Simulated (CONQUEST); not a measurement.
# SrTl (Pm-3m) in CONQUEST: further runs

Aim: see how the results for SrTl move with the level of theory and the settings. Levels: LDA, AM05, BP86, LDA-VWN. Tasks: density of states, band structure.

Program: CONQUEST 1.3. These are calculated values, not measurements. Logs are shortened: lines on timing, memory, paths and dates and some standing lists are left out, and cuts for length are marked.

## Step 1: Starting point

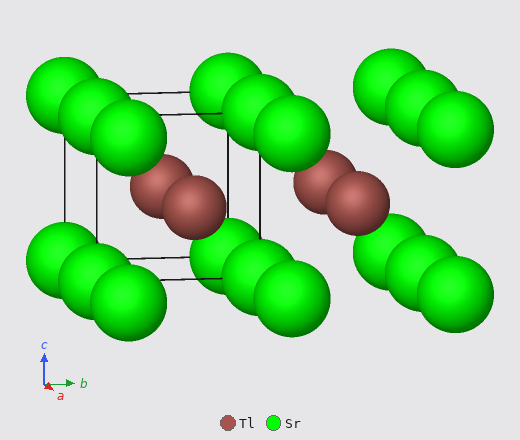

The structure, seen slightly off an axis (thallium brown, strontium green).

## Step 2: Density of states, LDA (atoms moved at random, drawn with an rms of 0.02 Å)

File Conquest_input:

```
IO.Title SrTl
IO.Coordinates coords.dat
IO.FractionalAtomicCoords F
IO.Iprint 2
IO.Iprint_init 1
General.NumberOfSpecies 2
General.PseudopotentialType hamann
AtomMove.TypeOfRun static
AtomMove.FullStress T
Grid.GridCutoff 120
DM.SolutionMethod diagon
Diag.MPMesh T
Diag.GammaCentred T
Diag.MPMeshX 6
Diag.MPMeshY 6
Diag.MPMeshZ 6
Diag.kT 0.00367493
minE.SCTolerance 1e-6
Diag.SmearingType 1
Diag.MPOrder 1
SC.MaxIters 100
IO.AtomChargeOutput T
IO.writeDOS T
IO.write_proj_DOS T
IO.DumpChargeDensity T
IO.DumpTotPot T
%block ChemicalSpeciesLabel
1 204.380 Tl
2 87.620 Sr
%endblock
```

File coords.dat:

```
    7.6193757345     0.0000000000     0.0000000000
    0.0000000000     7.6193757345     0.0000000000
    0.0000000000     0.0000000000     7.6193757345
2
  3.8140004339   3.7994169488   3.7907613379 1 T T T
  0.0076650920   0.0176769517   7.5846770974 2 T T T
```

File Conquest_input (lines added for PostProcessCQ):

```
Process.Job pdos
Process.min_DOS_E -0.9870
Process.max_DOS_E 0.3130
Process.sigma_DOS 0.003
Process.n_DOS 501
Process.pDOS_l_resolved T
```

Potentials or basis: PseudoDojo NC LDA, DZP, grid cutoff 120 Ha.

Launch:

```
$ Conquest
$ PostProcessCQ   # after the lines are added to Conquest_input
```

The program printed:

```text
Simulation cell dimensions:     7.6194 a0 x     7.6194 a0 x     7.6194 a0

      Atomic coordinates (a0)
         Atom         X         Y         Z  Species
            1    3.8140    3.7994    3.7908        1
            2    0.0077    0.0177    7.5847        2

         Monkhorst-Pack mesh:   6 x   6 x   6 gamma-centred
        This calculation includes non-local pseudopotentials,
         with a maximum core radius of     10.09830799

    Job title: SrTl
    Job to be run: static calculation

    Ground state search:
      Support functions represented with PAO basis
      1:1 PAO to SF mapping
      Non-spin-polarised electrons
      Solving for the K matrix using diagonalisation
      Using order  1 Methfessel-Paxton smearing

    Integration grid size:     40 x   40 x   40

    Integration grid spacing:  0.190 a0 x 0.190 a0 x 0.190 a0

    Number of species:  2
    --------------------------------------------------------
    |   #  mass (au)  Charge (e)  SF Rad (a0)  NSF  Label  |
    --------------------------------------------------------
    |   1    204.380      13.000        8.572   18  Tl     |
    |   2     87.620      10.000       10.477   14  Sr     |
    --------------------------------------------------------
          SCF tolerance:                 0.00000100
          SCF iterations:               100

    LibXC version:  6. 2. 2
    Using the LDA functional Slater exchange
    Using the LDA functional Perdew & Wang

           radial cut-off to be used is taken to be max PAO cut-off radius for this species:    8.200697

           greatest ang. mom. for making density from PAOs:  2

           radial cut-off to be used is taken to be max PAO cut-off radius for this species:   10.098308

           greatest ang. mom. for making density from PAOs:  2
    Minimum blocs/proc is     1000. Maximum blocs/proc is     1000
    set_atom_dens: In set_atomic_density, electrons :      23.000000000000
 matrix_size & matrix_size_padH =           32          32

    Screened ion int: energy:     -69.066803726870 Ha

    new_SC_potl: Starting.  Tolerance:  0.10000E-05

    PulayMixSC: Starting Pulay mixing, A_up =  0.500 A_dn =  0.500
    PulayMixSC: Spin non-polarised calculation.
          Harris-Foulkes Energy            :       -94.975691442756755 Ha
          GroundState Energy (kT --> 0)    :       -94.975732238702207 Ha
          Free Energy (E-TS)               :       -94.975752636674926 Ha
          DFT Total Energy                 :       -94.960386672072161 Ha
          Total number of electrons        :        23.000000000000178
    PulayMixSC: Pulay iteration     1 residual:              0.25052E-02
          Harris-Foulkes Energy            :       -94.967784020277506 Ha
          GroundState Energy (kT --> 0)    :       -94.967808969470937 Ha
          Free Energy (E-TS)               :       -94.967821444067653 Ha
          DFT Total Energy                 :       -94.967499174596995 Ha
          Total number of electrons        :        23.000036508285469
    PulayMixSC: Pulay iteration     2 residual:              0.47971E-03
          Harris-Foulkes Energy            :       -94.967602703060962 Ha
          GroundState Energy (kT --> 0)    :       -94.967629929741022 Ha
          Free Energy (E-TS)               :       -94.967643543081067 Ha
          DFT Total Energy                 :       -94.967600024846803 Ha
          Total number of electrons        :        23.000054343775513
    PulayMixSC: Pulay iteration     3 residual:              0.17771E-03
          Harris-Foulkes Energy            :       -94.967602218814562 Ha
          GroundState Energy (kT --> 0)    :       -94.967630113525288 Ha
          Free Energy (E-TS)               :       -94.967644060880659 Ha
          DFT Total Energy                 :       -94.967601776444823 Ha
          Total number of electrons        :        23.000066276355021
    PulayMixSC: Pulay iteration     4 residual:              0.42168E-04
          Harris-Foulkes Energy            :       -94.967602205749131 Ha
          GroundState Energy (kT --> 0)    :       -94.967629986940011 Ha
          Free Energy (E-TS)               :       -94.967643877535437 Ha
          DFT Total Energy                 :       -94.967602195753756 Ha
          Total number of electrons        :        23.000069798222356
    PulayMixSC: Pulay iteration     5 residual:              0.29869E-05
          Harris-Foulkes Energy            :       -94.967601895813601 Ha
          GroundState Energy (kT --> 0)    :       -94.967629674878353 Ha
          Free Energy (E-TS)               :       -94.967643564410736 Ha
          DFT Total Energy                 :       -94.967601895068981 Ha
          Total number of electrons        :        23.000069765056221
    PulayMixSC: Pulay iteration     6 residual:              0.45744E-06
    PulayMixSC: Reached SCF tolerance of  0.45744E-06 after      6 iterations
      | Number of electrons      =        23.000070
      |* band energy as 2Tr[K.H] =       -15.696695684976543 Ha
      |  screened ion-ion energy =       -69.066803726870361 Ha
      |  Ha correction           =         0.516530046673358 Ha
      |  XC correction           =       -10.720636186817774 Ha
      | GS Energy with kT -> 0   =       -94.967629674878353 Ha
      | Free Energy as E-TS      =       -94.967643564410736 Ha
      |* Harris-Foulkes energy   =       -94.967601895813601 Ha
      |* DFT total energy        =       -94.967601895068981 Ha
      |  estimated accuracy      =        -0.000000000744620 Ha
    get_E_and_F: Change in energy during last step of electronic optimisation:  0.30994E-06

    BIBLIOGRAPHY: Please consider citing the following references in the conquest.bib file

    CONQUEST:         Bowler2002pt, Miyazaki2004, Nakata2020
    Basis:            Bowler2019
    DM:               Bowler:2006xr
    Pseudopotentials: Hamann2013, Bowler2019
    XC references from LibXC:
      P. A. M. Dirac.,  Math. Proc. Cambridge Philos. Soc. 26, 376 (1930)
```

Run time: 26 s. Hardware: 1 thread of Intel Xeon Platinum 8559C (Emerald Rapids), shared host; peak memory 0.52 GiB.

What came out:

| Quantity | Value |
| --- | --- |
| Free energy | -2584.2012 eV |
| Band gap on the k mesh | none (metal or under the smearing width) |
| Mulliken charges | Tl -0.58; Sr +0.58 e |

States per cell in windows of 1 eV (zero at the Fermi level; states under -8 eV left out):
| from (eV) | total | Sr_d | Tl_p | Tl_s | Tl_d | Sr_p | Sr_s |
| --- | --- | --- | --- | --- | --- | --- | --- |
| -8.0 | 0.29 | 0.00 | 0.01 | 0.22 | 0.00 | 0.02 | 0.03 |
| -7.0 | 1.37 | 0.13 | 0.08 | 1.10 | 0.02 | 0.07 | 0.03 |
| -6.0 | 0.33 | 0.05 | 0.01 | 0.28 | 0.00 | 0.00 | 0.00 |
| -5.0 | 0.01 | 0.00 | 0.00 | 0.01 | 0.00 | 0.00 | 0.00 |
| -4.0 | 0.03 | 0.01 | 0.02 | 0.00 | 0.00 | 0.00 | 0.00 |
| -3.0 | 0.26 | 0.05 | 0.18 | 0.00 | 0.00 | 0.02 | 0.01 |
| -2.0 | 1.47 | 0.36 | 0.86 | 0.02 | 0.04 | 0.14 | 0.05 |
| -1.0 | 1.22 | 0.35 | 0.67 | 0.01 | 0.02 | 0.14 | 0.02 |
| 0.0 | 1.23 | 0.53 | 0.52 | 0.02 | 0.05 | 0.07 | 0.04 |
| 1.0 | 2.35 | 1.35 | 0.67 | 0.01 | 0.11 | 0.13 | 0.07 |
| 2.0 | 1.43 | 0.88 | 0.34 | 0.00 | 0.08 | 0.07 | 0.05 |
| 3.0 | 1.95 | 1.42 | 0.07 | 0.01 | 0.23 | 0.20 | 0.03 |
| 4.0 | 1.94 | 1.44 | 0.11 | 0.01 | 0.18 | 0.10 | 0.13 |
| 5.0 | 1.45 | 1.04 | 0.28 | 0.00 | 0.07 | 0.03 | 0.05 |
| 6.0 | 1.90 | 1.03 | 0.34 | 0.02 | 0.13 | 0.06 | 0.36 |
| 7.0 | 1.97 | 0.69 | 0.66 | 0.02 | 0.23 | 0.13 | 0.27 |

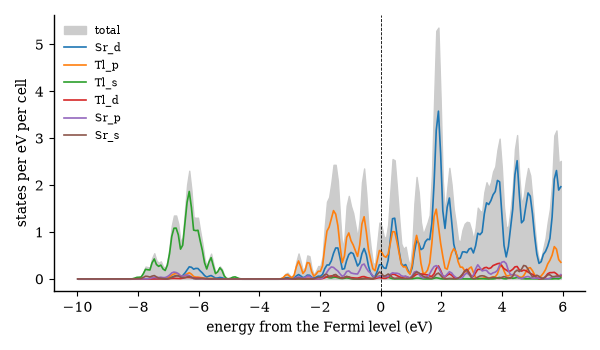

Density of states, up to where the computed bands end.

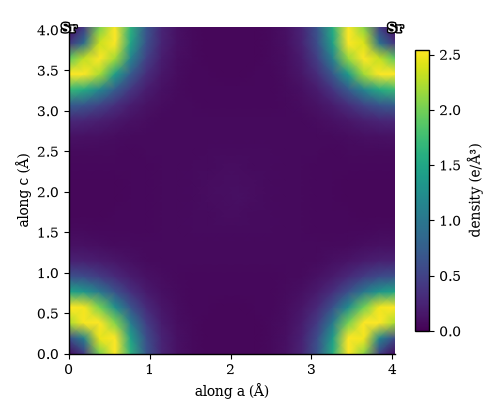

Electron density as the program wrote it (valence pseudo-density) in the ac plane at y = 0.002 (fractional), which holds Sr.

Caveat: Mulliken charges move with the basis; the basis of atomic orbitals isn't converged, which shifts pressures, moduli and gaps. Spin-orbit coupling is left out, which matters for the levels of Tl.

## Step 3: Band structure, AM05 (volume scaled by 1.25)

File Conquest_input:

```
IO.Title SrTl
IO.Coordinates coords.dat
IO.FractionalAtomicCoords T
IO.Iprint 2
IO.Iprint_init 1
General.NumberOfSpecies 2
General.PseudopotentialType hamann
General.FunctionalType -120135
General.DifferentFunctional T
AtomMove.TypeOfRun static
AtomMove.FullStress T
Grid.GridCutoff 120
DM.SolutionMethod diagon
Diag.MPMesh F
Diag.kT 0.00183747
minE.SCTolerance 1e-6
SC.MaxIters 100
minE.SelfConsistent F
General.LoadRho T
Diag.KspaceLines T
Diag.NumKptLines 6
Diag.NumKpts 6
IO.writeDOS T
%block ChemicalSpeciesLabel
1 204.380 Tl
2 87.620 Sr
%endblock
%block Diag.KpointLines
0.000000 0.000000 0.000000
0.000000 0.500000 0.000000
0.000000 0.500000 0.000000
0.500000 0.500000 0.000000
0.500000 0.500000 0.000000
0.000000 0.000000 0.000000
0.000000 0.000000 0.000000
0.500000 0.500000 0.500000
0.500000 0.500000 0.500000
0.000000 0.500000 0.000000
0.500000 0.500000 0.000000
0.500000 0.500000 0.500000
%endblock
```

File coords.dat:

```
    8.2077236992     0.0000000000     0.0000000000
    0.0000000000     8.2077236992     0.0000000000
    0.0000000000     0.0000000000     8.2077236992
2
  0.5000000000   0.5000000000   0.5000000000 1 T T T
  0.0000000000   0.0000000000   0.0000000000 2 T T T
```

File Conquest_input (of the self-consistent run):

```
IO.Title SrTl
IO.Coordinates coords.dat
IO.FractionalAtomicCoords T
IO.Iprint 2
IO.Iprint_init 1
General.NumberOfSpecies 2
General.PseudopotentialType hamann
General.FunctionalType -120135
General.DifferentFunctional T
AtomMove.TypeOfRun static
AtomMove.FullStress T
Grid.GridCutoff 120
DM.SolutionMethod diagon
Diag.MPMesh T
Diag.GammaCentred T
Diag.MPMeshX 4
Diag.MPMeshY 4
Diag.MPMeshZ 4
Diag.kT 0.00183747
minE.SCTolerance 1e-6
SC.MaxIters 100
IO.AtomChargeOutput T
IO.DumpChargeDensity T
IO.DumpTotPot T
%block ChemicalSpeciesLabel
1 204.380 Tl
2 87.620 Sr
%endblock
```

Potentials or basis: PseudoDojo NC PBE, DZ, grid cutoff 120 Ha.

Launch:

```
$ Conquest   # self-consistent run
$ Conquest   # the run along the path, in the same folder
```

It took 3.3 s on 1 thread of Intel Xeon Platinum 8559C (Emerald Rapids), shared host; peak memory 0.3 GiB.

It converged, with:

- Band gap along the path: none (metal or under the smearing width)

Levels at the corners of the path, in eV from the Fermi level:
```
point  band 9  band 10  band 11  band 12  band 13  band 14
    Γ  -10.60    -7.51     2.03     2.03     2.03     2.06
    X  -10.59    -6.31    -3.14     2.47     2.47     7.36
    M  -10.55    -5.75    -1.29    -1.29     0.72     3.88
    Γ  -10.60    -7.51     2.03     2.03     2.03     2.06
    R  -10.55    -5.00    -0.80    -0.80    -0.80     4.52
    X  -10.59    -6.31    -3.14     2.47     2.47     7.36
    M  -10.55    -5.75    -1.29    -1.29     0.72     3.88
    R  -10.55    -5.00    -0.80    -0.80    -0.80     4.52
```

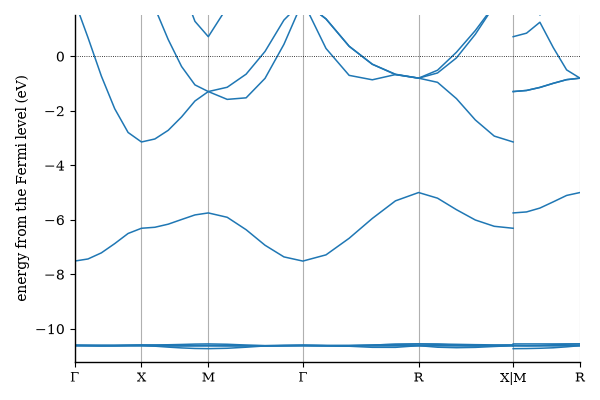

Bands along the path. Deeper bands lie below the picture.

Caveat: the k mesh is coarse (spacing up to 0.36 Å⁻¹), so the values aren't converged; the atomic basis is small; spin-orbit coupling is left out, which moves the levels of the heavy elements; the basis of atomic orbitals isn't converged, which shifts pressures, moduli and gaps.

[end of part 1 of 2]
